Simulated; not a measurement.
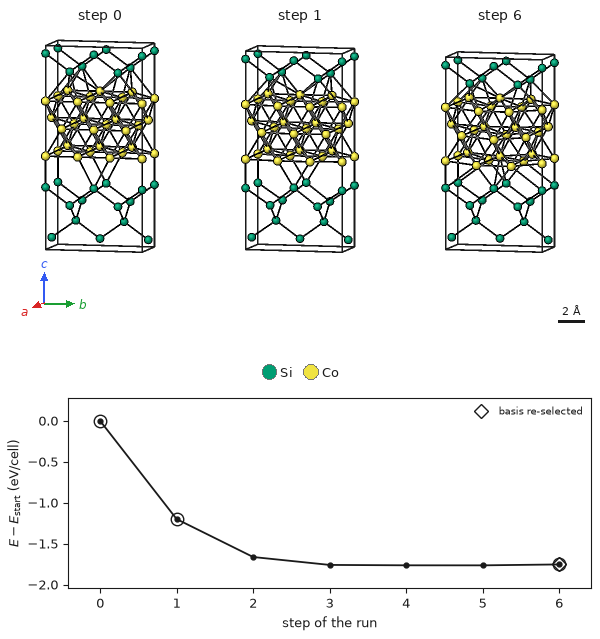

Frames of a relaxation of an interface cell of composition Co3Si2, marked on the history of the run. A ball-and-stick model of the cell of the calculation (origin shifted), seen slightly off an axis.

Case: film shifted by (0, 0) in the plane.

Level of theory: DFT PBE, scalar-relativistic, plane waves, PAW.

Input
```yaml
crystal:
  lattice:
    - [3.8679403894, 0.0, 0.0]
    - [0.0, 7.7358807789, 0.0]
    - [0.0, 0.0, 15.9211554606]
  atoms:
    - { symbol: Si, position: [0.0, 0.25, 0.0314047558] }
    - { symbol: Si, position: [0.0, 0.75, 0.0314047558] }
    - { symbol: Si, position: [0.0, 0.0, 0.1172982353] }
    - { symbol: Si, position: [0.0, 0.5, 0.1172982353] }
    - { symbol: Si, position: [-0.5, 0.0, 0.2031917147] }
    - { symbol: Si, position: [-0.5, 0.5, 0.2031917147] }
    - { symbol: Si, position: [-0.5, -0.25, 0.2890851942] }
    - { symbol: Si, position: [-0.5, 0.25, 0.2890851942] }
    - { symbol: Si, position: [-1.0, -0.25, 0.3749786736] }
    - { symbol: Si, position: [-1.0, 0.25, 0.3749786736] }
    - { symbol: Si, position: [-1.0, -0.5, 0.4608721531] }
    - { symbol: Si, position: [-1.0, 0.0, 0.4608721531] }
    - { symbol: Co, position: [-1.0, 0.0, 0.6134992665], spin: 1.82 }
    - { symbol: Co, position: [-1.0, -0.3333333333, 0.6134992665], spin: 1.82 }
    - { symbol: Co, position: [-1.0, 0.3333333333, 0.6134992665], spin: 1.82 }
    - { symbol: Co, position: [-0.5, 0.1666675172, 0.6556766087], spin: 1.82 }
    - { symbol: Co, position: [-0.5, -0.1666658161, 0.6556766087], spin: 1.82 }
    - { symbol: Co, position: [-0.5, 0.5000008506, 0.6556766087], spin: 1.82 }
    - { symbol: Co, position: [-1.0, 0.1665181152, 0.7486033503], spin: 1.82 }
    - { symbol: Co, position: [-1.0, -0.1668152181, 0.7486033503], spin: 1.82 }
    - { symbol: Co, position: [-1.0, 0.4998514485, 0.7486033503], spin: 1.82 }
    - { symbol: Co, position: [-0.5, 0.3331856324, 0.7907806924], spin: 1.82 }
    - { symbol: Co, position: [-0.5, -0.0001477009, 0.7907806924], spin: 1.82 }
    - { symbol: Co, position: [-0.5, 0.6665189658, 0.7907806924], spin: 1.82 }
    - { symbol: Co, position: [-1.0, 0.3330362304, 0.883707434], spin: 1.82 }
    - { symbol: Co, position: [-1.0, -0.0002971029, 0.883707434], spin: 1.82 }
    - { symbol: Co, position: [-1.0, 0.6663695637, 0.883707434], spin: 1.82 }
    - { symbol: Co, position: [-0.5, 0.4997037476, 0.9258847762], spin: 1.82 }
    - { symbol: Co, position: [-0.5, 0.1663704143, 0.9258847762], spin: 1.82 }
    - { symbol: Co, position: [-0.5, 0.833037081, 0.9258847762], spin: 1.82 }
basis:
  ecutwfc: 420
kpoints:
  mp_grid: { grid: [9, 5, 2] }
hamiltonian:
  xc: pbe
scf:
  occupations: { method: gaussian, width: 0.1 }
output:
  forces: true
  stress: true
  eigenvalues: true
  populations: true
  write_density: true
  write_potential: true
  elf: true
  volumetric_format: npy
magnetization:
  spin_polarized: true
relax:
  adjacent_minimum: "off"
  f_tol: 0.02
  max_steps: 70
  cell: { fix: [a, b, gamma, alpha, beta], stress_tol: 0.15 }
```

Command:
```bash
dft run input.yaml --threads 8 --pin off --max-ram 20480MiB --backend cpu --events-out ev --progress --plain --runs-dir out
```

### Describe the path.

The largest move relative to the cell is that of Co18, 0.33 Å along −c. By element the largest moves are Co 0.33 Å, Si 0.28 Å. The volume changes by −5.6 %, with a unchanged at 3.868 Å, b unchanged at 7.736 Å, c 15.921 → 15.023 Å (−5.6 %). Some distances before and after: Si11–Co18 3.655 → 3.020 Å, Si11–Co14 2.751 → 2.254 Å, Si12–Co14 3.543 → 3.072 Å, Si1–Co26 3.046 → 2.722 Å. Among the angles between lasting bonds that change: Co14–Si11–Co15 55.9° → 76.7°, Co29–Si1–Co29 94.1° → 106.9°, Si9–Si11–Co15 153.2° → 163.9°. The energy falls by 1.753 eV per cell of the calculation in 5 accepted moves (6 points after the start). Largest force component: 1.5 eV/Å at the start, 0.0093 eV/Å at the end. Pressure: −3.60 GPa at the start and −0.44 GPa at the end. The SCF was repeated once at an unchanged geometry on a basis and grid sized afresh for the cell, which shifted the energy by 11.2 meV per cell of the calculation at most. The run took 36 min on 8 threads of Arm Neoverse V2, with other jobs on the host, peak memory 7.3 GiB. Energy changes below include the shifts from bases selected anew. From step 0 to 1: Si11 moves most (0.19 Å), volume −2.7 %, energy −1.199 eV per cell of the calculation. From step 1 to 6: Co18 moves most (0.24 Å), volume −3.0 %, energy −0.553 eV per cell of the calculation.
